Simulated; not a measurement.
A periodic structure is given below.

```yaml
crystal:
  lattice:
    - [3.41307, 0.00000, 0.00000]
    - [-1.70654, 2.95581, 0.00000]
    - [0.00000, 0.00000, 11.13999]
  atoms:
    - { symbol: In, position: [0.33333, 0.66667, 0.74921] }
    - { symbol: In, position: [0.66667, 0.33333, 0.00853] }
    - { symbol: In, position: [0.66667, 0.33333, 0.48965] }
    - { symbol: Ga, position: [0.33333, 0.66667, 0.24687] }
    - { symbol: N, position: [0.33333, 0.66667, 0.07534] }
    - { symbol: N, position: [0.33333, 0.66667, 0.55789] }
    - { symbol: N, position: [0.66667, 0.33333, 0.29611] }
    - { symbol: N, position: [0.66667, 0.33333, 0.81721] }
```

Describe what this structure looks like.

Answer. Its composition is In$_{3}$GaN$_{4}$. It belongs to space group P3m1 (No. 156) and has a primitive hexagonal lattice. The cell has 8 atoms, namely 3 In, 1 Ga, 4 N. Each In atom has four N in a tetrahedral arrangement at 2.11 to 2.16 Å around it. Ga is linked to four N in a distorted tetrahedral arrangement at 1.91 to 2.05 Å. The bonds build a three-dimensional framework.

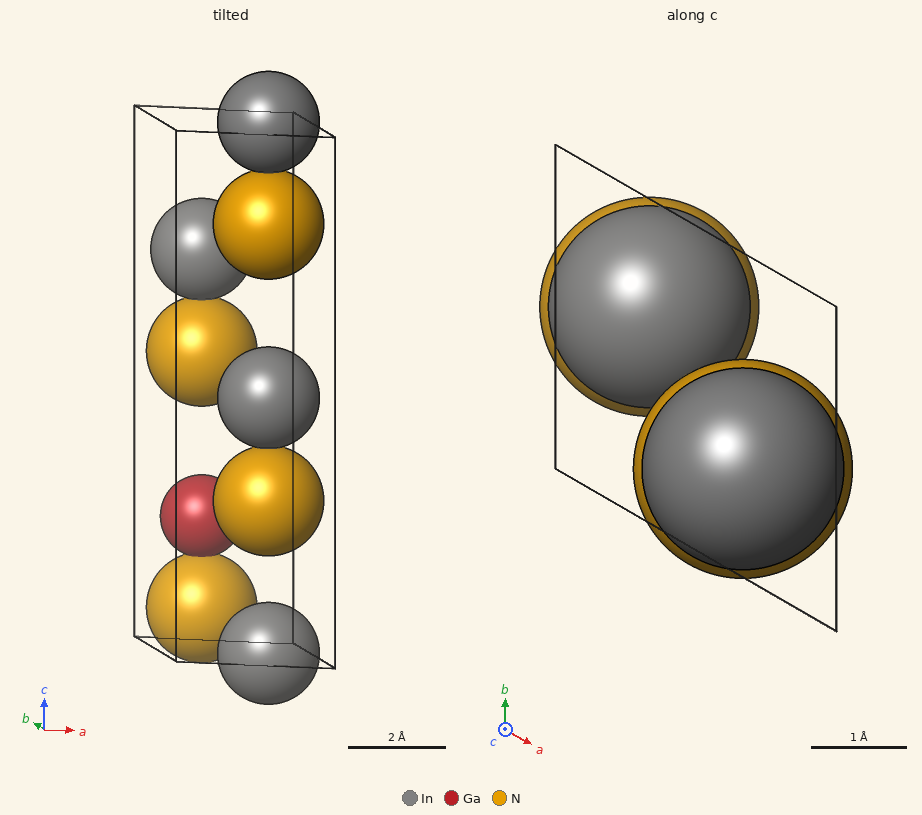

Drawn in the space-filling manner and seen slightly off an axis and along the c axis. The wireframe shows the conventional unit cell.

The structure was taken from a structure listed in the Materials Project. This is the structure after a relaxation with the program, DFT LDA, scalar-relativistic, plane waves, PAW.

The LDA cell relaxation behind this (8 atoms in its input) needed 7.8 min of wall time on 2 threads of Intel Xeon Platinum 8259CL (Skylake/Cascade Lake), with a peak memory of 1.3 GiB. Command: `dft run input.yaml --threads 2 --pin off --max-ram 5120MiB --backend cpu --events-out ev --progress --plain --runs-dir out`. The host was shared, and the program was a development build.
